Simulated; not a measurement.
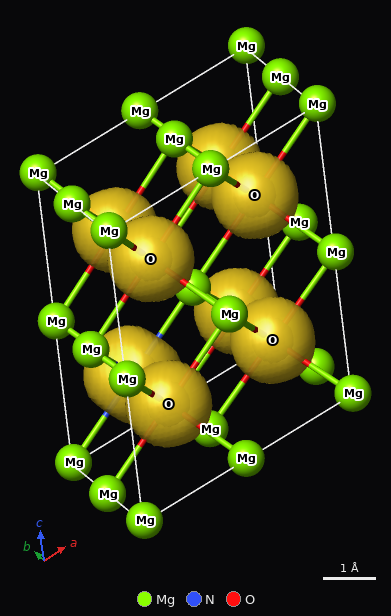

Figure. Mg8NO7 (cell charge −1, with a compensating background) (cell with a defect). Isosurface of the ELF at 0.75 (yellow), seen slightly off an axis. Only the valence region is drawn (cores and ρ < 0.01 e/Å³ removed). Sticks mark near contacts.

Method: DFT PBE, scalar-relativistic, plane waves, PAW.

Core electrons are frozen (PAW), and the valence fields are smoothed inside the atomic spheres.

What do the ELF domains correspond to?

At this value the surface marks out one region wrapped around N (its valence shell) and seven regions wrapped around O (the valence shell of each), counted in one cell of 16 atoms. Regions shared between cells count once.

Values along some short contacts:
Mg–N (2.08 Å): the ELF peaks at about 0.85 in the valence shell of N, 0.7 Å from its nucleus, and falls to about 0.10 next to Mg; a closed-shell, largely ionic contact. Mg–O (2.13 Å): the ELF peaks at about 0.85 in the valence shell of O, 0.6 Å from its nucleus, and is about 0.35 at the midpoint (a largely ionic contact).

Does the calculation give a band gap?

It is gapped, with a Kohn–Sham gap of 3.0 eV at the computed k-points, an upper bound to the gap of this method.

Time and hardware: the PBE relaxation behind this (16 atoms in its input) took 9 s (wall time) on 4 threads of Intel Xeon at 2.7 GHz, with a peak memory of 0.65 GiB. Launch command: `dft run input.yaml --threads 4 --pin off --max-ram 10240MiB --backend cpu --events-out ev --progress --plain --runs-dir out`. The host was shared, so the time is rough. The program was a development build.
